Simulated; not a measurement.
# ZnCdTe2: a jump into a vacancy on the Te sites, part 2 of 3

This session takes ZnCdTe2 and sets out to relax the cell and find the energy that an atom of Te needs to jump into a neighbouring vacancy.

DFT PBEsol, scalar-relativistic, plane waves, PAW. The steps go on from the part before.

### Step 3. Full relaxation

Changes to input.yaml since step 2:

```diff
@@ -17,3 +17,3 @@
 kpoints:
-  mp_grid: { grid: [4, 4, 4] }
+  mp_grid: { grid: [6, 6, 6] }
 hamiltonian:
@@ -21,3 +21,3 @@
 scf:
-  occupations: { method: gaussian, width: 0.1 }
+  occupations: { method: gaussian, width: 0.02 }
 output:
@@ -26 +26,6 @@
   eigenvalues: true
+relax:
+  adjacent_minimum: "off"
+  f_tol: 0.005
+  max_steps: 80
+  cell: { stress_tol: 0.05 }
```

The run is started by

```console
$ dft run input.yaml --threads 4 --pin off --max-ram 9216MiB --backend cpu --events-out ev --progress --plain --runs-dir out
```

The program printed:

```text
Warning: RAYON_NUM_THREADS=4 ignored (pool sized by the plan → 4); use --threads N
Engine: dft, x86_64-unknown-linux-gnu
Pseudopotentials: kind: paw
Pseudopotential: Zn, paw, valence charge 12, recommended cutoff 420 eV (normal), Zn.paw
Pseudopotential: Cd, paw, valence charge 20, recommended cutoff 420 eV (normal), Cd.paw
Pseudopotential: Te, paw, valence charge 16, recommended cutoff 420 eV (normal), Te.paw
Functional definition: PBEsol
  exchange = pbesol_x
  correlation = pbesol_c
Crystal: 8 atoms, lattice volume = 254.084 Å³
Basis set: ecut = 420 eV, 4933 PW (Γ), exchange–correlation on 108×108×108 points (8 copies of the dense FFT grid, shifted against one another)
Bands: 77, of which v1, the nominal top of the filled ones, is band 64 counted from 1 (63 counted from 0)
Symmetry: 8 space group operations
Space group: I-42d (ITA 122), of the structure as read, at distance tolerance 6.3e-5 Å
k-points: 30 of 216 (time reversal used)
Non-local potential: Zn, projectors of the file, l = 0: 2, l = 1: 2, l = 2: 3, l = 3: 1
Non-local potential: Cd, projectors of the file, l = 0: 3, l = 1: 2, l = 2: 2, l = 3: 1
Non-local potential: Te, projectors of the file, l = 0: 2, l = 1: 2, l = 2: 2, l = 3: 2
PAW form: soft (Blöchl's): semilocal exchange-correlation on the pseudo side does not see the compensation charge
PAW frozen core: Zn, regenerated for the run's functional, and the local potential with it (the file was generated under x = pbe(κ = 0.804, μ = 0.2195149727645171), c = pbe(β = 0.06672455060314922))
PAW frozen core: Cd, regenerated for the run's functional, and the local potential with it (the file was generated under x = pbe(κ = 0.804, μ = 0.2195149727645171), c = pbe(β = 0.06672455060314922))
PAW frozen core: Te, regenerated for the run's functional, and the local potential with it (the file was generated under x = pbe(κ = 0.804, μ = 0.2195149727645171), c = pbe(β = 0.06672455060314922))
PAW one-centre angular grid: Zn, 590 points (default); XC on 64 Gauss nodes
PAW one-centre angular grid: Cd, 590 points (default); XC on 64 Gauss nodes
PAW one-centre angular grid: Te, 590 points (default); XC on 64 Gauss nodes
Initial density: superposition of atomic densities (neutral atoms: chi_scale 0, normalization atom), corrected by the library's trained network
Initial wavefunctions: pseudopotential atomic-orbital guess
Functional: x = pbesol(κ = 0.804, μ = 0.12345679012345678), c = pbesol(β = 0.046)
SCF iter   1: F=—  HF=-50539.091716 eV  |F-HF|=—  |Δ(HF+E_count)|=         —  Δρ=3.49e-3  dr2=3.73e-2  ethr=1.77e-3  ⟨swp⟩=6.7  Hψ=8717  notcnv=0  defer=23
preconditioner: auto → Resta (q_TF=auto, 2.434 Å⁻¹)  ε∞=4.6  [insulator: Δε(μ)=0.759 eV  Ē_g=10.454 eV  σ=0.020 eV  W_gap=1.00  n_scr=60 (ndim 8)  ℏωp=19.8 eV  f_vac=0.155  D(μ)=0.00/eV (n_scr^D=0)  ε∞_Penn≈4.6]
SCF iter   2: F=—  HF=-50539.081695 eV  |F-HF|=—  |Δ(HF+E_count)|=   1.00e-2  Δρ=1.48e-3  dr2=1.00e-2  ethr=2.91e-5  ⟨swp⟩=2.0  Hψ=3914  notcnv=0  defer=216
SCF iter   3: F=—  HF=-50539.080772 eV  |F-HF|=—  |Δ(HF+E_count)|=   9.23e-4  Δρ=9.01e-4  dr2=1.87e-3  ethr=7.84e-6  ⟨swp⟩=2.0  Hψ=3348  notcnv=0  defer=216
SCF iter   4: F=—  HF=-50539.080395 eV  |F-HF|=—  |Δ(HF+E_count)|=   3.78e-4  Δρ=3.39e-4  dr2=3.67e-4  ethr=1.46e-6  ⟨swp⟩=2.0  Hψ=2787  notcnv=0  defer=216
SCF iter   5: F=—  HF=-50539.080541 eV  |F-HF|=—  |Δ(HF+E_count)|=   1.46e-4  Δρ=1.27e-4  dr2=8.48e-5  ethr=2.87e-7  ⟨swp⟩=2.5  Hψ=3541  notcnv=0  defer=216
SCF iter   6: F=—  HF=-50539.080555 eV  |F-HF|=—  |Δ(HF+E_count)|=   1.43e-5  Δρ=5.42e-5  dr2=1.01e-5  ethr=6.63e-8  ⟨swp⟩=2.0  Hψ=3174  notcnv=0  defer=216
SCF iter   7: F=—  HF=-50539.080571 eV  |F-HF|=—  |Δ(HF+E_count)|=   1.61e-5  Δρ=1.65e-5  dr2=7.10e-7  ethr=7.90e-9  ⟨swp⟩=2.0  Hψ=3174  notcnv=0  defer=216
SCF iter   8: F=-50539.080573 eV  HF=-50539.080573 eV  |F-HF|=4.84e-8  |Δ(HF+E_count)|=   1.29e-6  Δρ=4.80e-6  dr2=4.43e-8  ethr=7.81e-11  ⟨swp⟩=9.6  Hψ=12544  notcnv=0
SCF 1 converged in 8 iterations: F = -50539.080573 eV  dr2 = 4.43e-8
relax step   1: F+E_penalty+E_count = -50539.08057266 eV  Δ(F+E_penalty+E_count) = +0.000e0 eV  max|allowed force component| = 2.630e-2 eV/Å  Δτ_max = 0.0000 Å  P = -1.248 GPa  Ω = 254.084 Å³  (8 SCF iters, dr2 threshold 1.00e-7 eV, accepted)
Crystal: 8 atoms, lattice volume = 242.585 Å³
Basis set: ecut = 420 eV, 4789 PW (Γ), exchange–correlation on 108×108×108 points (8 copies of the dense FFT grid, shifted against one another)
Initial density: handed on by an earlier stage of this run
Initial wavefunctions: those handed on with the density
iter 1 solved again at ethr=2.46e-6 eV; its pass at ethr=3.10e-3 eV (dr2=3.15e-3 eV) is discarded
SCF iter   1: F=—  HF=-50539.100747 eV  |F-HF|=—  |Δ(HF+E_count)|=         —  Δρ=1.33e-3  dr2=3.59e-3  ethr=2.46e-6  ⟨swp⟩=3.2  Hψ=11177  notcnv=0
preconditioner: auto → Resta (q_TF=auto, 2.453 Å⁻¹)  ε∞=4.6  [insulator: Δε(μ)=0.951 eV  Ē_g=10.667 eV  σ=0.020 eV  W_gap=1.00  n_scr=60 (ndim 8)  ℏωp=20.2 eV  f_vac=0.127  D(μ)=0.00/eV (n_scr^D=0)  ε∞_Penn≈4.6]
SCF iter   2: F=—  HF=-50539.100300 eV  |F-HF|=—  |Δ(HF+E_count)|=   4.47e-4  Δρ=6.62e-4  dr2=1.26e-3  ethr=2.46e-6  ⟨swp⟩=2.0  Hψ=2610  notcnv=0
SCF iter   3: F=—  HF=-50539.100351 eV  |F-HF|=—  |Δ(HF+E_count)|=   5.07e-5  Δρ=4.71e-4  dr2=3.74e-4  ethr=9.81e-7  ⟨swp⟩=2.2  Hψ=3040  notcnv=0
SCF iter   4: F=—  HF=-50539.100129 eV  |F-HF|=—  |Δ(HF+E_count)|=   2.22e-4  Δρ=1.24e-4  dr2=5.76e-5  ethr=2.92e-7  ⟨swp⟩=2.0  Hψ=2965  notcnv=0
SCF iter   5: F=—  HF=-50539.100150 eV  |F-HF|=—  |Δ(HF+E_count)|=   2.12e-5  Δρ=3.29e-5  dr2=4.90e-6  ethr=4.50e-8  ⟨swp⟩=2.0  Hψ=3390  notcnv=0
SCF iter   6: F=-50539.100157 eV  HF=-50539.100157 eV  |F-HF|=1.81e-7  |Δ(HF+E_count)|=   6.23e-6  Δρ=1.06e-5  dr2=3.39e-7  ethr=6.25e-10  ⟨swp⟩=5.1  Hψ=10773  notcnv=0
SCF 2 converged in 6 iterations: F = -50539.100157 eV  dr2 = 3.39e-7
relax step   2: F+E_penalty+E_count = -50539.10015685 eV  Δ(F+E_penalty+E_count) = -1.958e-2 eV  max|allowed force component| = 9.110e-2 eV/Å  Δτ_max = 0.0133 Å  P = +0.828 GPa  Ω = 242.585 Å³  energy of the carried Pulay correction = +2.613e-3 eV  (6 SCF iters, dr2 threshold 8.00e-7 eV, accepted)
Crystal: 8 atoms, lattice volume = 246.973 Å³
Basis set: ecut = 420 eV, 4861 PW (Γ), exchange–correlation on 108×108×108 points (8 copies of the dense FFT grid, shifted against one another)
iter 1 solved again at ethr=6.65e-7 eV; its pass at ethr=3.10e-3 eV (dr2=8.52e-4 eV) is discarded
SCF iter   1: F=—  HF=-50539.111855 eV  |F-HF|=—  |Δ(HF+E_count)|=         —  Δρ=6.29e-4  dr2=8.31e-4  ethr=6.65e-7  ⟨swp⟩=3.0  Hψ=11450  notcnv=0
preconditioner: auto → Resta (q_TF=auto, 2.445 Å⁻¹)  ε∞=4.6  [insulator: Δε(μ)=0.894 eV  Ē_g=10.598 eV  σ=0.020 eV  W_gap=1.00  n_scr=60 (ndim 8)  ℏωp=20.0 eV  f_vac=0.139  D(μ)=0.00/eV (n_scr^D=0)  ε∞_Penn≈4.6]
SCF iter   2: F=—  HF=-50539.111728 eV  |F-HF|=—  |Δ(HF+E_count)|=   1.27e-4  Δρ=3.08e-4  dr2=2.36e-4  ethr=6.50e-7  ⟨swp⟩=2.0  Hψ=3990  notcnv=0
SCF iter   3: F=—  HF=-50539.111656 eV  |F-HF|=—  |Δ(HF+E_count)|=   7.14e-5  Δρ=1.33e-4  dr2=3.85e-5  ethr=1.84e-7  ⟨swp⟩=2.3  Hψ=3355  notcnv=0
SCF iter   4: F=—  HF=-50539.111656 eV  |F-HF|=—  |Δ(HF+E_count)|=   9.17e-8  Δρ=7.38e-5  dr2=1.21e-5  ethr=3.01e-8  ⟨swp⟩=2.0  Hψ=3023  notcnv=0
SCF iter   5: F=—  HF=-50539.111654 eV  |F-HF|=—  |Δ(HF+E_count)|=   1.55e-6  Δρ=2.11e-5  dr2=1.92e-6  ethr=9.44e-9  ⟨swp⟩=2.0  Hψ=2955  notcnv=0
SCF iter   6: F=-50539.111656 eV  HF=-50539.111656 eV  |F-HF|=1.68e-7  |Δ(HF+E_count)|=   1.73e-6  Δρ=8.17e-6  dr2=1.82e-7  ethr=6.25e-10  ⟨swp⟩=6.6  Hψ=9230  notcnv=0
SCF 3 converged in 6 iterations: F = -50539.111656 eV  dr2 = 1.82e-7
relax step   3: F+E_penalty+E_count = -50539.11165640 eV  Δ(F+E_penalty+E_count) = -1.150e-2 eV  max|allowed force component| = 9.502e-3 eV/Å  Δτ_max = 0.0123 Å  P = -0.040 GPa  Ω = 246.973 Å³  energy of the carried Pulay correction = +1.601e-3 eV  (6 SCF iters, dr2 threshold 8.00e-7 eV, accepted)
Crystal: 8 atoms, lattice volume = 246.777 Å³
iter 1 solved again at ethr=4.34e-9 eV; its pass at ethr=3.10e-3 eV (dr2=5.55e-6 eV) is discarded
SCF iter   1: F=—  HF=-50539.111753 eV  |F-HF|=—  |Δ(HF+E_count)|=         —  Δρ=4.96e-5  dr2=4.70e-6  ethr=4.34e-9  ⟨swp⟩=3.0  Hψ=9406  notcnv=0
preconditioner: auto → Resta (q_TF=auto, 2.446 Å⁻¹)  ε∞=4.6  [insulator: Δε(μ)=0.895 eV  Ē_g=10.599 eV  σ=0.020 eV  W_gap=1.00  n_scr=60 (ndim 8)  ℏωp=20.1 eV  f_vac=0.136  D(μ)=0.00/eV (n_scr^D=0)  ε∞_Penn≈4.6]
SCF iter   2: F=—  HF=-50539.111752 eV  |F-HF|=—  |Δ(HF+E_count)|=   1.21e-6  Δρ=2.48e-5  dr2=1.09e-6  ethr=3.67e-9  ⟨swp⟩=2.1  Hψ=2906  notcnv=0
SCF iter   3: F=—  HF=-50539.111751 eV  |F-HF|=—  |Δ(HF+E_count)|=   1.65e-7  Δρ=6.06e-6  dr2=6.66e-8  ethr=8.55e-10  ⟨swp⟩=2.3  Hψ=3496  notcnv=0
SCF iter   4: F=—  HF=-50539.111752 eV  |F-HF|=—  |Δ(HF+E_count)|=   7.79e-9  Δρ=3.95e-6  dr2=2.36e-8  ethr=5.21e-11  ⟨swp⟩=2.0  Hψ=3280  notcnv=0
SCF iter   5: F=-50539.111751 eV  HF=-50539.111751 eV  |F-HF|=1.46e-10  |Δ(HF+E_count)|=   1.29e-8  Δρ=7.80e-7  dr2=1.71e-9  ethr=4.41e-12  ⟨swp⟩=3.4  Hψ=8603  notcnv=0
SCF 4 converged in 5 iterations: F = -50539.111751 eV  dr2 = 1.71e-9
relax step   4: F+E_penalty+E_count = -50539.11175149 eV  Δ(F+E_penalty+E_count) = -9.509e-5 eV  max|allowed force component| = 2.744e-4 eV/Å  Δτ_max = 0.0013 Å  P = -0.002 GPa  Ω = 246.777 Å³  energy of the carried Pulay correction = +1.646e-3 eV  (5 SCF iters, dr2 threshold 5.64e-9 eV, accepted)
Initial wavefunctions: pseudopotential atomic-orbital guess (no wavefunctions were taken with the density)
iter 1 solved again at ethr=3.05e-7 eV; its pass at ethr=3.10e-3 eV (dr2=3.90e-4 eV) is discarded
SCF iter   1: F=—  HF=-50539.110006 eV  |F-HF|=—  |Δ(HF+E_count)|=         —  Δρ=4.16e-5  dr2=8.23e-7  ethr=3.05e-7  ⟨swp⟩=4.1  Hψ=15242  notcnv=0
preconditioner: auto → Resta (q_TF=auto, 2.446 Å⁻¹)  ε∞=4.6  [insulator: Δε(μ)=0.895 eV  Ē_g=10.599 eV  σ=0.020 eV  W_gap=1.00  n_scr=60 (ndim 8)  ℏωp=20.1 eV  f_vac=0.137  D(μ)=0.00/eV (n_scr^D=0)  ε∞_Penn≈4.6]
SCF iter   2: F=—  HF=-50539.110069 eV  |F-HF|=—  |Δ(HF+E_count)|=   6.36e-5  Δρ=3.70e-5  dr2=1.47e-6  ethr=6.43e-10  ⟨swp⟩=3.0  Hψ=4586  notcnv=0
SCF iter   3: F=—  HF=-50539.110069 eV  |F-HF|=—  |Δ(HF+E_count)|=   2.24e-9  Δρ=8.97e-6  dr2=5.18e-8  ethr=6.43e-10  ⟨swp⟩=2.0  Hψ=2967  notcnv=0
SCF iter   4: F=—  HF=-50539.110069 eV  |F-HF|=—  |Δ(HF+E_count)|=   8.06e-8  Δρ=1.88e-6  dr2=4.87e-9  ethr=4.05e-11  ⟨swp⟩=2.0  Hψ=3390  notcnv=0
SCF iter   5: F=—  HF=-50539.110069 eV  |F-HF|=—  |Δ(HF+E_count)|=   1.43e-9  Δρ=6.62e-7  dr2=3.22e-10  ethr=3.81e-12  ⟨swp⟩=2.1  Hψ=4161  notcnv=0
SCF iter   6: F=-50539.110069 eV  HF=-50539.110069 eV  |F-HF|=1.46e-11  |Δ(HF+E_count)|=   1.29e-9  Δρ=2.67e-7  dr2=7.97e-11  ethr=1.00e-12  ⟨swp⟩=5.0  Hψ=8073  notcnv=0
SCF 5 converged in 6 iterations: F = -50539.110069 eV  dr2 = 7.97e-11
relax step   5: F+E_penalty+E_count = -50539.11006926 eV  Δ(F+E_penalty+E_count) = +1.682e-3 eV  max|allowed force component| = 2.879e-4 eV/Å  Δτ_max = 0.0000 Å  P = -0.002 GPa  Ω = 246.777 Å³  stress off target by 2.73e-3 GPa  SCF on the basis re-selected at this cell (its energy is not comparable with the rows above)  (6 SCF iters)
basis re-selected at this cell: Δ(F+E_penalty+E_count) = +1.682e-3 eV, ΔP = +0.000 GPa vs the last step (what re-selecting the basis moved, of the pressure what is left beyond the Pulay correction that the steps carried, after the strain that the cell walked since its last selection, with what the two solves' SCF thresholds leave and, on support functions, any second-order correction that the steps lacked; it is no measure of the basis error at this ecutwfc). This SCF's stress stands 2.73e-3 GPa from its target on what of the cell is left free (relax.cell.stress_tol is 5.00e-2 GPa) and its largest allowed force component is 2.88e-4 eV/Å (relax.f_tol is 5.00e-3 eV/Å): within both
SCF converged after 6 iterations
Free energy (F): -50539.110069 eV
Harris-Foulkes:  -50539.110069 eV  (|F-HF|=1.46e-11)
Internal energy: -50539.110069 eV  (E = F + TS)
E sigma→0 (E₀):  -50539.110069 eV
Fermi energy:    7.717448 eV
--- Per-component energies (eV) ---
  E_band       = -2119.916191
  E_kinetic    = 1996.262398
  E_local      = -17407.219284  (includes V_loc(G=0)·N_el)
  E_nonlocal   = 71.978254
  E_hartree    = 8788.232320
  E_xc         = -1115.291088
  E_vxc        = -963.270479  (∫ρ·V_xc dr)
  E_paw        = -29949.228851  (= ΣΔE_a)
  E_vpaw       = -3394.129892  (= ΣTr[D̂ρ^β])
  E_aug_tail   = -0.001467  (compensation charges beyond the density's cutoff)
  E_ewald      = -12927.620242
  E_core_change = 3.777890  (= ΣΔE_core)
  E_smearing   = -0.000000  (= −TS)
  E_closure    = 0.000000  (closes the sum)
  Σ components = -50539.110069   (vs F -50539.110069, Δ=0.00e0)
--- Forces (eV/Å), atoms counted from 1 ---
  atom   1  Zn    -0.00000000     0.00000000    -0.00000000
  atom   2  Zn    -0.00000000    -0.00000000    -0.00000000
  atom   3  Cd    -0.00000000    -0.00000000     0.00000000
  atom   4  Cd    -0.00000000     0.00000000     0.00000000
  atom   5  Te     0.00000000     0.00028792     0.00000000
  atom   6  Te     0.00000000    -0.00028792    -0.00000000
  atom   7  Te    -0.00028792     0.00000000     0.00000000
  atom   8  Te     0.00028792     0.00000000    -0.00000000
  max |Σ_I F_I| component: 3.06e-17 eV/Å
--- Stress (GPa, compression-positive) ---
       -0.002727       0.000000      -0.000000
        0.000000      -0.002727       0.000000
       -0.000000       0.000000      -0.000970
  P = ⅓ Tr σ = -0.0021 GPa (-0.021 kbar)
--- Band table (eV; the first three rows and the last of 30) ---
  k-point 0: bands = ["-94.7949", "-94.7949", "-55.8911", "-55.8910", "-55.8854", "-55.8854", "-55.8853", "-55.8853", "-28.8268", "-28.8262", "-28.8253", "-28.8253", "-28.8237", "-28.8234", "-28.8233", "-28.8233", "-28.8223", "-28.8220", "-28.8212", "-28.8212", "-28.8147", "-28.8147", "-28.8146", "-28.8141", "-28.8134", "-28.8130", "-28.8125", "-28.8125", "-4.3005", "-3.4360", "-3.4186", "-3.4186", "-0.9893", "-0.9502", "-0.9502", "-0.8646", "-0.8403", "-0.8117", "-0.7853", "-0.6523", "-0.6523", "-0.6276", "0.4790", "0.4907", "0.4907", "0.5689", "0.6006", "0.6213", "0.6290", "0.7469", "0.7711", "0.7711", "2.2153", "2.7092", "3.0288", "4.6136", "4.6706", "4.7298", "4.7298", "5.2927", "5.2927", "7.2581", "7.2581", "7.2702", "8.1647", "9.5895", "9.6113", "11.5346", "11.6540", "11.6540", "11.7309", "11.7900", "12.0308", "12.0308", "13.0032", "13.0032", "13.4749"]
  k-point 1: bands = ["-94.7949", "-94.7949", "-55.8911", "-55.8910", "-55.8854", "-55.8854", "-55.8853", "-55.8853", "-28.8266", "-28.8261", "-28.8254", "-28.8254", "-28.8236", "-28.8234", "-28.8233", "-28.8233", "-28.8222", "-28.8220", "-28.8213", "-28.8213", "-28.8147", "-28.8146", "-28.8145", "-28.8141", "-28.8133", "-28.8130", "-28.8126", "-28.8126", "-4.2041", "-3.4777", "-3.4664", "-3.4382", "-0.9886", "-0.9519", "-0.9497", "-0.8559", "-0.8348", "-0.8119", "-0.7883", "-0.6840", "-0.6702", "-0.6245", "0.4723", "0.4883", "0.4896", "0.5792", "0.6047", "0.6195", "0.6303", "0.7265", "0.7412", "0.7596", "2.2840", "2.7096", "3.0387", "4.5591", "4.5915", "4.6517", "5.2560", "5.5192", "5.5821", "5.8926", "6.8458", "7.1711", "9.2357", "9.7449", "10.6817", "10.8884", "11.1601", "11.6802", "11.7575", "11.9015", "12.0512", "12.2666", "13.1828", "13.1967", "14.5944"]
  k-point 2: bands = ["-94.7949", "-94.7949", "-55.8910", "-55.8910", "-55.8854", "-55.8854", "-55.8853", "-55.8853", "-28.8263", "-28.8259", "-28.8257", "-28.8255", "-28.8235", "-28.8234", "-28.8234", "-28.8234", "-28.8219", "-28.8219", "-28.8217", "-28.8215", "-28.8147", "-28.8145", "-28.8144", "-28.8143", "-28.8131", "-28.8129", "-28.8127", "-28.8127", "-3.9667", "-3.5993", "-3.5532", "-3.4780", "-0.9793", "-0.9571", "-0.9200", "-0.8425", "-0.8227", "-0.8128", "-0.7974", "-0.7363", "-0.6915", "-0.6400", "0.4701", "0.4872", "0.4983", "0.5984", "0.6127", "0.6182", "0.6276", "0.6587", "0.7085", "0.7485", "2.3565", "2.5152", "2.9178", "4.3232", "4.3324", "5.4797", "5.5228", "5.7742", "5.8772", "6.1743", "6.2064", "6.8738", "9.9210", "9.9262", "10.0406", "10.1602", "11.7612", "11.8557", "12.0846", "12.2980", "12.5613", "12.6851", "13.0160", "13.0724", "14.1779"]
  k-point 29: bands = ["-94.7949", "-94.7949", "-55.8910", "-55.8910", "-55.8854", "-55.8854", "-55.8853", "-55.8853", "-28.8266", "-28.8266", "-28.8252", "-28.8252", "-28.8238", "-28.8238", "-28.8232", "-28.8232", "-28.8218", "-28.8218", "-28.8213", "-28.8213", "-28.8147", "-28.8147", "-28.8144", "-28.8144", "-28.8132", "-28.8132", "-28.8125", "-28.8125", "-3.8919", "-3.8919", "-3.4183", "-3.4183", "-0.9161", "-0.9161", "-0.9144", "-0.9144", "-0.8426", "-0.8426", "-0.7752", "-0.7752", "-0.7041", "-0.7041", "0.5008", "0.5008", "0.5126", "0.5126", "0.5686", "0.5686", "0.6429", "0.6429", "0.7154", "0.7154", "2.5336", "2.5336", "4.3729", "4.3729", "5.1870", "5.1870", "5.2606", "5.2606", "6.0151", "6.0151", "6.1008", "6.1008", "9.6583", "9.6583", "9.6980", "9.6980", "10.0530", "10.0530", "10.6976", "10.6976", "13.7981", "13.7981", "13.8351", "13.8351", "14.1748"]
--- Relaxed structure (4 steps of the walk, 4 accepted, 1 SCFs on fresh bases) ---
  F+E_penalty+E_count = -50539.11006926 eV   max|allowed force component| = 2.879e-4 eV/Å   (the final SCF, on the basis selected at the relaxed cell)
  cell:  # Å, volume = 246.7770 Å³
    - [-3.1458214868677947, 3.1458214868677947, 6.234140468733547]
    - [3.1458214868677947, -3.1458214868677947, 6.234140468733547]
    - [3.1458214868677947, 3.1458214868677947, -6.234140468733547]
  atoms:
    - { symbol: Zn, position: [0.75, 0.24999999999999997, 0.49999999999999994] }
    - { symbol: Zn, position: [-4.263446448179544e-21, 4.263446448180419e-21, 9.885437292675109e-34] }
    - { symbol: Cd, position: [0.24999999999999997, 0.75, 0.49999999999999994] }
    - { symbol: Cd, position: [0.5, 0.5, 7.289945766059498e-34] }
    - { symbol: Te, position: [0.648719316766756, 0.6250000000000001, 0.5237193167667559] }
    - { symbol: Te, position: [0.10128068323324414, 0.125, 0.47628068323324413] }
    - { symbol: Te, position: [0.8750000000000001, 0.3512806832332442, 0.9762806832332444] }
    - { symbol: Te, position: [0.3750000000000002, 0.898719316766756, 0.0237193167667559] }
```

Wall time 53 s (4 threads of Intel Xeon Platinum 8375C at 2.90GHz (Ice Lake), shared host); peak memory 1.1 GiB.

Relaxation path:

| step | energy from step 1 (eV/cell) | largest force component (eV/Å) | pressure (GPa) | volume (Å³) |
| --- | --- | --- | --- | --- |
| 1 | 0.0000 | 0.0263 | -1.25 | 254.08 |
| 2 | -0.0196 | 0.0911 | 0.83 | 242.59 |
| 3 | -0.0311 | 0.0095 | -0.04 | 246.97 |
| 4 | -0.0312 | 0.0003 | 0.00 | 246.78 |
| 5 | -0.0295 | 0.0003 | 0.00 | 246.78 |

Step 1 is the start. Step 5 repeats the geometry before it on a plane-wave basis chosen anew for that cell, so its energy need not be comparable with the rows above.

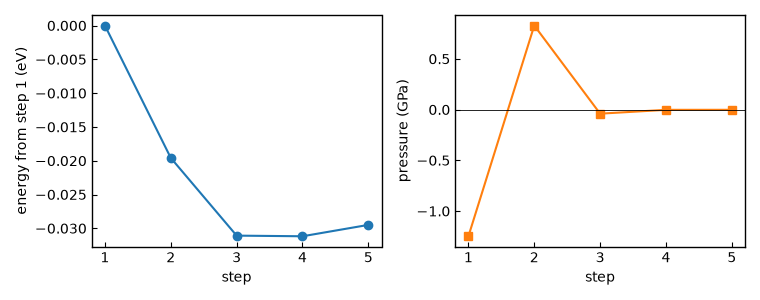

Energy and pressure along the relaxation.

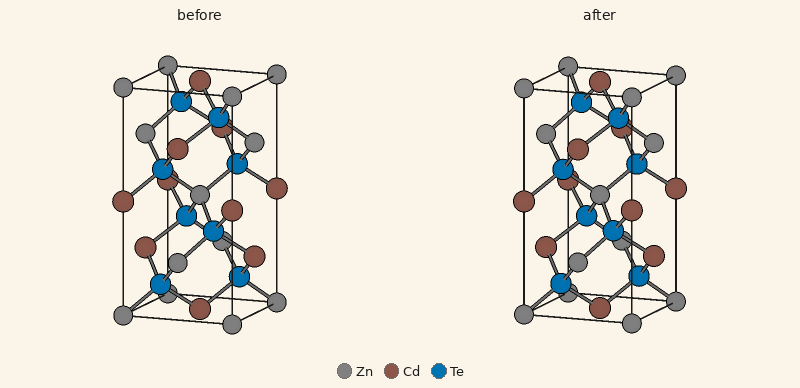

Before and after, at one scale. The change is too small to see at this scale.

Lengths and angles in the start's conventional setting:

|  | before | after | change |
| --- | --- | --- | --- |
| a (Å) | 6.358 | 6.292 | -1.0 % |
| b (Å) | 6.358 | 6.292 | -1.0 % |
| c (Å) | 12.573 | 12.468 | -0.8 % |
| volume (Å³/atom) | 31.76 | 30.85 | -2.9 % |
| shortest distance (Å) | 2.657 | 2.632 | -0.9 % |
| space group (0.01 Å) | I-42d | I-42d | same |

Forces and stress were held to the start's 8 operations: a distortion of lower symmetry was not tested.

[end of part 2 of 3]
